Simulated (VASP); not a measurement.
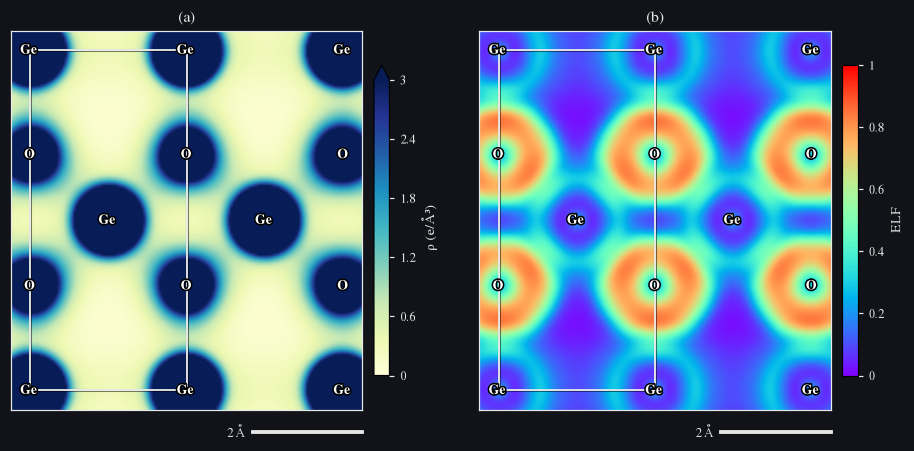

Figure 1: GeO₂. (a) valence charge density (pseudo); (b) electron localisation function on the (110) plane of the conventional cell.

Space group P4₂/mnm; not relaxed (largest force 0.3 eV/Å); computed pressure about 15 GPa in this cell.

These are results of VASP, VASP Kohn-Sham DFT of a periodic cell, PBE, VASP PAW PBE potentials, recommended, not measurements.

Core electrons are frozen (PAW), and the valence fields are smoothed inside the atomic spheres.

> Interpret the plot.

- The plane passes through Ge and O nuclei.
- Ge–O (1.87 Å): ρ at the midpoint is about 0.88 e/Å³; the ELF peaks at about 0.85 in the valence shell of O, 0.6 Å from its nucleus, and is about 0.55 at the midpoint.
- Ge–O (1.91 Å): the density is about 0.76 e/Å³ at the midpoint; the ELF peaks at about 0.85 in the valence shell of O, 0.6 Å from its nucleus, and is about 0.50 at the midpoint.
- Between the atoms the lowest density in this plane is 0.07 e/Å³.

> Metal or insulator at this level of theory?

It is gapped, with a Kohn–Sham gap of 2.0 eV on the k-point mesh, an upper bound to the gap of this method.

Timing: the PBE single point behind this (6 atoms in its input) took 42 s of wall time on one MPI rank of Intel Xeon 6975P-C (Granite Rapids). Command: `mpirun -np 1 vasp_std > vasp.out`. The host was shared with other jobs, which can slow a run.
